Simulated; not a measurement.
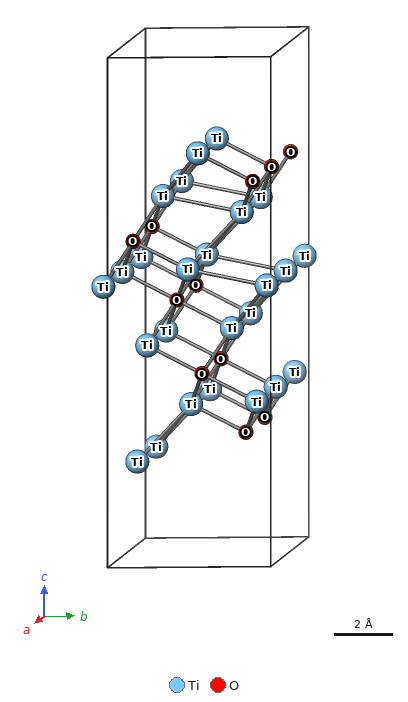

The starting structure (ball-and-stick view of the 2 × 1 repeat of the cell, with the vacuum cut short, seen slightly off an axis). An atom can appear more than once, as a periodic image.

**Geometry relaxation, with input and output: Ti2O (part 1 of 3)**

- system: Ti2O (slab, 15 atoms in the cell)
- method: DFT PBE, scalar-relativistic, plane waves, PAW, no spin polarisation

The structure derives from an entry of the Crystallography Open Database. It belongs to a series of runs on one base structure; here: (0 1 1) slab, atoms relaxed.

Output
```
Warning: crystal.symmetry: narrowed to the stabiliser of the k-point mesh — unitary ops 2 → 1; excluded 1 operation that carries a point of the 12×7×1 mesh (shift [0, 0, 0]) off the mesh (the run samples exactly the mesh kpoints.mp_grid names, as under crystal.symmetry.detect: false, and its converged state has the mesh's symmetry, not the crystal's; ε∞, the Born charges and the force constants of a linear response (`dielectric:` by the response, `phonons.method: dfpt`) are averaged over those of the crystal's operations that the state keeps within a tolerance, where `mesh_tensors`, `unaveraged_element` or `gamma_mean_max_change_ev_ang2` stands beside them; a row that `dielectric.field_direction` solves alone is averaged likewise, with nothing beside; a Γ-centred mesh of equal divisions is mapped onto itself by every operation and keeps the whole group, as does a half-shifted one under kpoints.further_shifts: images)
Engine: dft, x86_64-unknown-linux-gnu
Pseudopotentials: kind: paw
Pseudopotential: Ti, paw, valence charge 12, recommended cutoff 420 eV (normal), Ti.paw
Pseudopotential: O, paw, valence charge 6, recommended cutoff 420 eV (normal), O.paw
Functional definition: PBE
  parameter kappa = 0.804
  parameter beta = 0.06672455060314922
  exchange = pbe_x(kappa = kappa, mu = beta*pi^2/3)
  correlation = pbe_c(beta = beta)
Crystal: 15 atoms, lattice volume = 421.014 Å³
Basis set: ecut = 420 eV, 8193 PW (Γ), exchange–correlation on 40×80×360 points (8 copies of the dense FFT grid, shifted against one another)
Bands: 90, of which v1, the nominal top of the filled ones, is band 75 counted from 1 (74 counted from 0)
Symmetry: 1 space group operations
k-points: 43 of 84 (time reversal used)
Non-local potential: Ti, projectors of the file, l = 0: 3, l = 1: 2, l = 2: 3, l = 3: 1
Non-local potential: O, projectors of the file, l = 0: 2, l = 1: 2, l = 2: 1
PAW form: soft (Blöchl's): semilocal exchange-correlation on the pseudo side does not see the compensation charge
PAW one-centre angular grid: Ti, 590 points (default); XC on 64 Gauss nodes
PAW one-centre angular grid: O, 110 points (default); XC on 64 Gauss nodes
Initial density: superposition of atomic densities (neutral atoms: chi_scale 0, normalization atom), corrected by the library's trained network
Initial wavefunctions: pseudopotential atomic-orbital guess
Functional: x = pbe(κ = 0.804, μ = 0.2195149727645171), c = pbe(β = 0.06672455060314922)
SCF iter   1: F=—  HF=-27842.947839 eV  |F-HF|=—  |Δ(HF+E_count)|=         —  Δρ=1.46e-2  dr2=7.28e0  ethr=1.77e-3  p=-0.000 e·Å  D=-6.83e-13 V/Å  ΔV_dip=0.00 eV  dr2_dipole=2.24e-7  V_vac-E_F(+/−)=3.02/3.02 eV  ⟨swp⟩=8.4  Hψ=17400  notcnv=0
efield: sawtooth ramp at fractional position 0.9800 (placed from the atoms, in the widest stretch of the axis that holds none; the zero of the levels goes with the place), width 0.0400; the density the first Hamiltonian is built on has a dipole p = -0.000 e·Å; the dipole correction subtracts the counter field D = -6.83e-13 V/Å, which shifts the + side's vacuum level by +0.00 eV against the − side's; the planar-averaged density in the ramp window peaks in size at 1.9e-5 e/Å³
preconditioner: auto → LDOS  [metal: Δε(μ)=0.011 eV  Ē_g=6.901 eV  σ=0.100 eV  W_gap=0.06  n_scr=72 (ndim 8)  ℏωp=15.1 eV  f_vac=0.489  D(μ)=13.51/eV (n_scr^D=98)  β→1.0]
SCF iter   2: F=—  HF=-27842.794950 eV  |F-HF|=—  |Δ(HF+E_count)|=   1.53e-1  Δρ=5.23e-3  dr2=2.07e-1  ethr=1.77e-3  p=0.000 e·Å  D=1.65e-6 V/Å  ΔV_dip=-0.00 eV  dr2_dipole=7.90e-7  V_vac-E_F(+/−)=3.00/3.00 eV  ⟨swp⟩=2.1  Hψ=4834  notcnv=0  defer=232
SCF iter   3: F=—  HF=-27842.794182 eV  |F-HF|=—  |Δ(HF+E_count)|=   7.67e-4  Δρ=2.88e-3  dr2=8.30e-2  ethr=1.38e-4  p=0.000 e·Å  D=2.22e-5 V/Å  ΔV_dip=-0.00 eV  dr2_dipole=1.21e-8  V_vac-E_F(+/−)=2.99/2.99 eV  ⟨swp⟩=2.0  Hψ=6239  notcnv=0  defer=232
SCF iter   4: F=—  HF=-27842.788854 eV  |F-HF|=—  |Δ(HF+E_count)|=   5.33e-3  Δρ=6.23e-4  dr2=7.00e-3  ethr=5.54e-5  p=0.000 e·Å  D=1.22e-5 V/Å  ΔV_dip=-0.00 eV  dr2_dipole=4.73e-7  V_vac-E_F(+/−)=2.97/2.97 eV  ⟨swp⟩=2.1  Hψ=4860  notcnv=0  defer=232
SCF iter   5: F=—  HF=-27842.788682 eV  |F-HF|=—  |Δ(HF+E_count)|=   1.71e-4  Δρ=2.67e-4  dr2=6.64e-4  ethr=4.66e-6  p=0.000 e·Å  D=8.05e-6 V/Å  ΔV_dip=-0.00 eV  dr2_dipole=5.13e-8  V_vac-E_F(+/−)=2.96/2.96 eV  ⟨swp⟩=2.0  Hψ=5078  notcnv=0  defer=232
SCF iter   6: F=—  HF=-27842.788783 eV  |F-HF|=—  |Δ(HF+E_count)|=   1.01e-4  Δρ=9.03e-5  dr2=6.27e-5  ethr=4.42e-7  p=0.000 e·Å  D=5.68e-6 V/Å  ΔV_dip=-0.00 eV  dr2_dipole=8.82e-9  V_vac-E_F(+/−)=2.95/2.95 eV  ⟨swp⟩=2.0  Hψ=5214  notcnv=0  defer=232
SCF iter   7: F=—  HF=-27842.788808 eV  |F-HF|=—  |Δ(HF+E_count)|=   2.47e-5  Δρ=4.89e-5  dr2=1.65e-5  ethr=6.67e-9  p=0.000 e·Å  D=3.00e-6 V/Å  ΔV_dip=-0.00 eV  dr2_dipole=1.66e-11  V_vac-E_F(+/−)=2.95/2.95 eV  ⟨swp⟩=27.4  Hψ=43710  notcnv=0
SCF iter   8: F=-27842.788810 eV  HF=-27842.788810 eV  |F-HF|=2.28e-8  |Δ(HF+E_count)|=   2.73e-6  Δρ=1.50e-5  dr2=1.33e-6  ethr=6.67e-9  p=0.000 e·Å  D=1.90e-6 V/Å  ΔV_dip=-0.00 eV  dr2_dipole=5.45e-10  V_vac-E_F(+/−)=2.95/2.95 eV  ⟨swp⟩=15.4  Hψ=37178  notcnv=0
SCF 1 converged in 8 iterations: F = -27842.788810 eV  dr2 = 1.33e-6
  greatest PAW one-centre occupation: 0.999 electrons in one spin orbital (limit 2), on the Ti atom at site 11 (counted from 0), in its partial waves of l = 0
relax step   1: F+E_penalty+E_count = -27842.78881042 eV  Δ(F+E_penalty+E_count) = +0.000e0 eV  max|allowed force component| = 1.599e0 eV/Å  Δτ_max = 0.0000 Å  (8 SCF iters, dr2 threshold 1.00e-5 eV, accepted)
Initial density: handed on by an earlier stage of this run
Initial wavefunctions: those handed on with the density
iter 1 solved again at ethr=2.00e-3 eV; its pass at ethr=3.10e-3 eV (dr2=3.00e0 eV) is discarded
SCF iter   1: F=—  HF=-27843.713675 eV  |F-HF|=—  |Δ(HF+E_count)|=         —  Δρ=1.51e-2  dr2=3.05e0  ethr=2.00e-3  p=0.000 e·Å  D=1.90e-6 V/Å  ΔV_dip=-0.00 eV  dr2_dipole=1.07e-8  V_vac-E_F(+/−)=3.07/3.07 eV  ⟨swp⟩=1.0  Hψ=13323  notcnv=0  defer=61
efield: sawtooth ramp at fractional position 0.9800 (handed on by an earlier solve), width 0.0400; the density the first Hamiltonian is built on has a dipole p = 0.000 e·Å; the dipole correction subtracts the counter field D = 1.90e-6 V/Å, which shifts the + side's vacuum level by -0.00 eV against the − side's; the planar-averaged density in the ramp window peaks in size at 8.1e-6 e/Å³
preconditioner: auto → LDOS  [metal: Δε(μ)=0.002 eV  Ē_g=7.135 eV  σ=0.100 eV  W_gap=0.01  n_scr=72 (ndim 8)  ℏωp=15.1 eV  f_vac=0.503  D(μ)=9.86/eV (n_scr^D=46)  β→1.0]
SCF iter   2: F=—  HF=-27843.570796 eV  |F-HF|=—  |Δ(HF+E_count)|=   1.43e-1  Δρ=9.03e-3  dr2=8.82e-1  ethr=2.00e-3  p=-0.000 e·Å  D=-6.20e-6 V/Å  ΔV_dip=0.00 eV  dr2_dipole=2.50e-5  V_vac-E_F(+/−)=2.75/2.75 eV  ⟨swp⟩=3.2  Hψ=5660  notcnv=0  defer=83
SCF iter   3: F=—  HF=-27843.490865 eV  |F-HF|=—  |Δ(HF+E_count)|=   7.99e-2  Δρ=2.06e-3  dr2=4.50e-2  ethr=5.88e-4  p=0.000 e·Å  D=1.78e-5 V/Å  ΔV_dip=-0.00 eV  dr2_dipole=2.26e-5  V_vac-E_F(+/−)=2.95/2.96 eV  ⟨swp⟩=2.3  Hψ=5422  notcnv=0  defer=243
SCF iter   4: F=—  HF=-27843.485690 eV  |F-HF|=—  |Δ(HF+E_count)|=   5.17e-3  Δρ=6.26e-4  dr2=3.19e-3  ethr=3.00e-5  p=-0.000 e·Å  D=-5.48e-6 V/Å  ΔV_dip=0.00 eV  dr2_dipole=2.41e-8  V_vac-E_F(+/−)=2.96/2.96 eV  ⟨swp⟩=2.1  Hψ=5503  notcnv=0  defer=245
SCF iter   5: F=—  HF=-27843.486001 eV  |F-HF|=—  |Δ(HF+E_count)|=   3.10e-4  Δρ=2.30e-4  dr2=3.24e-4  ethr=2.13e-6  p=0.000 e·Å  D=1.78e-6 V/Å  ΔV_dip=-0.00 eV  dr2_dipole=1.38e-6  V_vac-E_F(+/−)=2.97/2.97 eV  ⟨swp⟩=2.1  Hψ=5509  notcnv=0  defer=245
SCF iter   6: F=—  HF=-27843.486070 eV  |F-HF|=—  |Δ(HF+E_count)|=   6.94e-5  Δρ=1.03e-4  dr2=9.17e-5  ethr=6.67e-8  p=-0.000 e·Å  D=-4.05e-6 V/Å  ΔV_dip=0.00 eV  dr2_dipole=2.63e-9  V_vac-E_F(+/−)=2.99/2.99 eV  ⟨swp⟩=27.6  Hψ=42923  notcnv=0
SCF iter   7: F=-27843.486079 eV  HF=-27843.486091 eV  |F-HF|=1.24e-5  |Δ(HF+E_count)|=   2.12e-5  Δρ=5.30e-5  dr2=2.00e-5  ethr=6.11e-8  p=-0.000 e·Å  D=-3.55e-7 V/Å  ΔV_dip=0.00 eV  dr2_dipole=1.63e-8  V_vac-E_F(+/−)=3.00/3.00 eV  ⟨swp⟩=18.3  Hψ=40383  notcnv=0
SCF 2 converged in 7 iterations: F = -27843.486079 eV  dr2 = 2.00e-5
  greatest PAW one-centre occupation: 0.999 electrons in one spin orbital (limit 2), on the Ti atom at site 3 (counted from 0), in its partial waves of l = 0
relax step   2: F+E_penalty+E_count = -27843.48607880 eV  Δ(F+E_penalty+E_count) = -6.973e-1 eV  max|allowed force component| = 7.970e-1 eV/Å  Δτ_max = 0.1947 Å  (7 SCF iters, dr2 threshold 1.00e-4 eV, accepted)
iter 1 solved again at ethr=2.46e-3 eV; its pass at ethr=3.10e-3 eV (dr2=3.68e0 eV) is discarded
SCF iter   1: F=—  HF=-27843.812464 eV  |F-HF|=—  |Δ(HF+E_count)|=         —  Δρ=1.11e-2  dr2=3.67e0  ethr=2.46e-3  p=-0.000 e·Å  D=-3.55e-7 V/Å  ΔV_dip=0.00 eV  dr2_dipole=3.31e-8  V_vac-E_F(+/−)=2.97/2.97 eV  ⟨swp⟩=1.0  Hψ=12692  notcnv=0  defer=240
efield: sawtooth ramp at fractional position 0.9800 (handed on by an earlier solve), width 0.0400; the density the first Hamiltonian is built on has a dipole p = -0.000 e·Å; the dipole correction subtracts the counter field D = -3.55e-7 V/Å, which shifts the + side's vacuum level by +0.00 eV against the − side's; the planar-averaged density in the ramp window peaks in size at 3.7e-6 e/Å³
preconditioner: auto → LDOS  [metal: Δε(μ)=0.018 eV  Ē_g=7.269 eV  σ=0.100 eV  W_gap=0.10  n_scr=72 (ndim 8)  ℏωp=15.1 eV  f_vac=0.508  D(μ)=12.36/eV (n_scr^D=82)  β→1.0]
SCF iter   2: F=—  HF=-27843.710862 eV  |F-HF|=—  |Δ(HF+E_count)|=   1.02e-1  Δρ=5.61e-3  dr2=2.66e-1  ethr=2.45e-3  p=0.000 e·Å  D=3.83e-6 V/Å  ΔV_dip=-0.00 eV  dr2_dipole=2.25e-6  V_vac-E_F(+/−)=2.87/2.87 eV  ⟨swp⟩=2.5  Hψ=5715  notcnv=0  defer=235
SCF iter   3: F=—  HF=-27843.682979 eV  |F-HF|=—  |Δ(HF+E_count)|=   2.79e-2  Δρ=2.24e-3  dr2=5.12e-2  ethr=1.77e-4  p=-0.000 e·Å  D=-4.58e-6 V/Å  ΔV_dip=0.00 eV  dr2_dipole=4.44e-6  V_vac-E_F(+/−)=2.97/2.97 eV  ⟨swp⟩=2.1  Hψ=5690  notcnv=0  defer=256
SCF iter   4: F=—  HF=-27843.679541 eV  |F-HF|=—  |Δ(HF+E_count)|=   3.44e-3  Δρ=5.36e-4  dr2=3.25e-3  ethr=3.41e-5  p=-0.000 e·Å  D=-1.19e-5 V/Å  ΔV_dip=0.00 eV  dr2_dipole=1.56e-6  V_vac-E_F(+/−)=2.98/2.98 eV  ⟨swp⟩=2.0  Hψ=4899  notcnv=0  defer=267
SCF iter   5: F=—  HF=-27843.679296 eV  |F-HF|=—  |Δ(HF+E_count)|=   2.45e-4  Δρ=2.64e-4  dr2=5.78e-4  ethr=2.17e-6  p=-0.000 e·Å  D=-3.65e-6 V/Å  ΔV_dip=0.00 eV  dr2_dipole=2.77e-7  V_vac-E_F(+/−)=3.00/3.00 eV  ⟨swp⟩=3.1  Hψ=7145  notcnv=0  defer=267
SCF iter   6: F=—  HF=-27843.679309 eV  |F-HF|=—  |Δ(HF+E_count)|=   1.28e-5  Δρ=6.93e-5  dr2=4.14e-5  ethr=3.85e-7  p=-0.000 e·Å  D=-8.70e-7 V/Å  ΔV_dip=0.00 eV  dr2_dipole=3.54e-8  V_vac-E_F(+/−)=3.01/3.01 eV  ⟨swp⟩=2.0  Hψ=4399  notcnv=0  defer=266
SCF iter   7: F=-27843.679318 eV  HF=-27843.679318 eV  |F-HF|=1.19e-7  |Δ(HF+E_count)|=   9.29e-6  Δρ=2.75e-5  dr2=4.96e-6  ethr=2.65e-8  p=0.000 e·Å  D=1.34e-6 V/Å  ΔV_dip=-0.00 eV  dr2_dipole=3.74e-8  V_vac-E_F(+/−)=3.02/3.02 eV  ⟨swp⟩=27.8  Hψ=43966  notcnv=0
SCF 3 converged in 7 iterations: F = -27843.679318 eV  dr2 = 4.96e-6
relax step   3: F+E_penalty+E_count = -27843.67931843 eV  Δ(F+E_penalty+E_count) = -1.932e-1 eV  max|allowed force component| = 3.142e-1 eV/Å  Δτ_max = 0.1180 Å  (7 SCF iters, dr2 threshold 3.97e-5 eV, accepted)
iter 1 solved again at ethr=6.02e-5 eV; its pass at ethr=3.10e-3 eV (dr2=9.03e-2 eV) is discarded
SCF iter   1: F=—  HF=-27843.736560 eV  |F-HF|=—  |Δ(HF+E_count)|=         —  Δρ=3.20e-3  dr2=9.14e-2  ethr=6.02e-5  p=0.000 e·Å  D=1.34e-6 V/Å  ΔV_dip=-0.00 eV  dr2_dipole=6.63e-8  V_vac-E_F(+/−)=3.01/3.01 eV  ⟨swp⟩=1.9  Hψ=11166  notcnv=0  defer=272
efield: sawtooth ramp at fractional position 0.9800 (handed on by an earlier solve), width 0.0400; the density the first Hamiltonian is built on has a dipole p = 0.000 e·Å; the dipole correction subtracts the counter field D = 1.34e-6 V/Å, which shifts the + side's vacuum level by -0.00 eV against the − side's; the planar-averaged density in the ramp window peaks in size at 3.1e-6 e/Å³
preconditioner: auto → LDOS  [metal: Δε(μ)=0.012 eV  Ē_g=7.249 eV  σ=0.100 eV  W_gap=0.07  n_scr=72 (ndim 8)  ℏωp=15.1 eV  f_vac=0.502  D(μ)=11.50/eV (n_scr^D=60)  β→1.0]
SCF iter   2: F=—  HF=-27843.730794 eV  |F-HF|=—  |Δ(HF+E_count)|=   5.77e-3  Δρ=1.43e-3  dr2=1.19e-2  ethr=6.02e-5  p=-0.000 e·Å  D=-1.88e-6 V/Å  ΔV_dip=0.00 eV  dr2_dipole=4.57e-9  V_vac-E_F(+/−)=3.05/3.05 eV  ⟨swp⟩=2.4  Hψ=5603  notcnv=0  defer=272
SCF iter   3: F=—  HF=-27843.729478 eV  |F-HF|=—  |Δ(HF+E_count)|=   1.32e-3  Δρ=5.61e-4  dr2=3.39e-3  ethr=7.90e-6  p=-0.000 e·Å  D=-2.34e-7 V/Å  ΔV_dip=0.00 eV  dr2_dipole=3.39e-8  V_vac-E_F(+/−)=3.03/3.03 eV  ⟨swp⟩=2.3  Hψ=6694  notcnv=0  defer=272
SCF iter   4: F=—  HF=-27843.729255 eV  |F-HF|=—  |Δ(HF+E_count)|=   2.23e-4  Δρ=1.97e-4  dr2=3.76e-4  ethr=2.26e-6  p=0.000 e·Å  D=1.39e-6 V/Å  ΔV_dip=-0.00 eV  dr2_dipole=1.01e-9  V_vac-E_F(+/−)=3.03/3.03 eV  ⟨swp⟩=2.0  Hψ=4285  notcnv=0  defer=272
SCF iter   5: F=—  HF=-27843.729242 eV  |F-HF|=—  |Δ(HF+E_count)|=   1.24e-5  Δρ=6.26e-5  dr2=4.37e-5  ethr=2.51e-7  p=0.000 e·Å  D=6.85e-7 V/Å  ΔV_dip=-0.00 eV  dr2_dipole=1.43e-10  V_vac-E_F(+/−)=3.03/3.03 eV  ⟨swp⟩=2.0  Hψ=4458  notcnv=0  defer=272
SCF iter   6: F=-27843.729243 eV  HF=-27843.729244 eV  |F-HF|=1.21e-6  |Δ(HF+E_count)|=   2.08e-6  Δρ=2.03e-5  dr2=3.08e-6  ethr=1.02e-8  p=0.000 e·Å  D=9.13e-7 V/Å  ΔV_dip=-0.00 eV  dr2_dipole=9.67e-10  V_vac-E_F(+/−)=3.03/3.03 eV  ⟨swp⟩=26.2  Hψ=43077  notcnv=0
SCF 4 converged in 6 iterations: F = -27843.729243 eV  dr2 = 3.08e-6
relax step   4: F+E_penalty+E_count = -27843.72924319 eV  Δ(F+E_penalty+E_count) = -4.992e-2 eV  max|allowed force component| = 2.161e-1 eV/Å  Δτ_max = 0.0409 Å  (6 SCF iters, dr2 threshold 1.54e-5 eV, accepted)
SCF iter   1: F=—  HF=-27843.747948 eV  |F-HF|=—  |Δ(HF+E_count)|=         —  Δρ=2.53e-3  dr2=4.30e-2  ethr=4.19e-4  p=0.000 e·Å  D=9.13e-7 V/Å  ΔV_dip=-0.00 eV  dr2_dipole=1.36e-8  V_vac-E_F(+/−)=3.03/3.03 eV  ⟨swp⟩=3.1  Hψ=6990  notcnv=0  defer=275
efield: sawtooth ramp at fractional position 0.9800 (handed on by an earlier solve), width 0.0400; the density the first Hamiltonian is built on has a dipole p = 0.000 e·Å; the dipole correction subtracts the counter field D = 9.13e-7 V/Å, which shifts the + side's vacuum level by -0.00 eV against the − side's; the planar-averaged density in the ramp window peaks in size at 2.3e-6 e/Å³
preconditioner: auto → LDOS  [metal: Δε(μ)=0.015 eV  Ē_g=7.249 eV  σ=0.100 eV  W_gap=0.08  n_scr=72 (ndim 8)  ℏωp=15.1 eV  f_vac=0.502  D(μ)=10.97/eV (n_scr^D=46)  β→1.0]
SCF iter   2: F=—  HF=-27843.745002 eV  |F-HF|=—  |Δ(HF+E_count)|=   2.95e-3  Δρ=1.44e-3  dr2=1.72e-2  ethr=2.87e-5  p=-0.000 e·Å  D=-1.38e-6 V/Å  ΔV_dip=0.00 eV  dr2_dipole=2.52e-10  V_vac-E_F(+/−)=3.04/3.04 eV  ⟨swp⟩=2.0  Hψ=5886  notcnv=0  defer=264
SCF iter   3: F=—  HF=-27843.742830 eV  |F-HF|=—  |Δ(HF+E_count)|=   2.17e-3  Δρ=3.96e-4  dr2=1.39e-3  ethr=1.14e-5  p=0.000 e·Å  D=2.15e-6 V/Å  ΔV_dip=-0.00 eV  dr2_dipole=2.21e-8  V_vac-E_F(+/−)=3.03/3.03 eV  ⟨swp⟩=2.0  Hψ=5014  notcnv=0  defer=264
SCF iter   4: F=—  HF=-27843.742425 eV  |F-HF|=—  |Δ(HF+E_count)|=   4.06e-4  Δρ=1.84e-4  dr2=2.42e-4  ethr=9.27e-7  p=0.000 e·Å  D=1.05e-6 V/Å  ΔV_dip=-0.00 eV  dr2_dipole=3.41e-8  V_vac-E_F(+/−)=3.03/3.03 eV  ⟨swp⟩=3.4  Hψ=6936  notcnv=0  defer=264
SCF iter   5: F=—  HF=-27843.742417 eV  |F-HF|=—  |Δ(HF+E_count)|=   7.97e-6  Δρ=5.14e-5  dr2=2.07e-5  ethr=1.61e-7  p=0.000 e·Å  D=1.02e-6 V/Å  ΔV_dip=-0.00 eV  dr2_dipole=2.25e-9  V_vac-E_F(+/−)=3.02/3.02 eV  ⟨swp⟩=2.0  Hψ=4244  notcnv=0  defer=264
SCF iter   6: F=-27843.742419 eV  HF=-27843.742421 eV  |F-HF|=2.20e-6  |Δ(HF+E_count)|=   4.12e-6  Δρ=2.21e-5  dr2=4.20e-6  ethr=4.84e-9  p=0.000 e·Å  D=6.02e-7 V/Å  ΔV_dip=-0.00 eV  dr2_dipole=6.25e-9  V_vac-E_F(+/−)=3.02/3.02 eV  ⟨swp⟩=25.5  Hψ=42183  notcnv=0
SCF 5 converged in 6 iterations: F = -27843.742419 eV  dr2 = 4.20e-6
relax step   5: F+E_penalty+E_count = -27843.74241871 eV  Δ(F+E_penalty+E_count) = -1.318e-2 eV  max|allowed force component| = 2.414e-2 eV/Å  Δτ_max = 0.0290 Å  (6 SCF iters, dr2 threshold 7.26e-6 eV, accepted)
```

The PBE relaxation behind this (15 atoms in its input) took 15 min on 2 threads of Intel Xeon Platinum 8259CL (Skylake/Cascade Lake), with a peak memory of 1.7 GiB. Command: `dft run input.yaml --threads 2 --pin off --max-ram 5120MiB --backend cpu --events-out ev --progress --plain --runs-dir out`. The host was shared, so the time is rough. The program was a development build.
